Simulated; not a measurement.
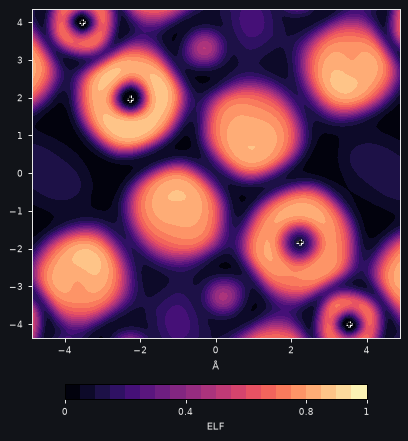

The electron localisation function on a plane through atoms (crosses mark nuclei in the plane).

Level of theory: DFT PBE+D3(BJ), scalar-relativistic, plane waves, PAW.

Candidates:
A. Sb₂Ru, a = 5.97 Å, b = 6.68 Å, c = 3.18 Å, α = 90.00°, β = 90.00°, γ = 90.00°. Space group Pnnm; computed without spin polarisation.
B. TiSeS, a = 5.74 Å, b = 5.92 Å, c = 9.05 Å, α = 70.91°, β = 89.65°, γ = 89.94°. Space group P1; a generated structure, not necessarily the stable one; computed without spin polarisation.

### Which system is this?

Candidate B: TiSeS on the (11̄0) plane of the conventional cell, which holds Ti, S and Se. Ti–S (2.40 Å): the ELF peaks at about 0.85 in the valence shell of S, 0.8 Å from its nucleus, and is about 0.50 at the midpoint. Ti–Se (2.55 Å): the ELF is about 0.55 at the midpoint.

Run times: of two timed runs behind this (inputs of 6 to 15 atoms), the shorter took 1.7 min of wall time and the longer 2.2 min, on 4 threads of AMD EPYC 7R43 (Zen 3) or Arm Neoverse V2. The hosts were shared with other jobs. The program was a development build.
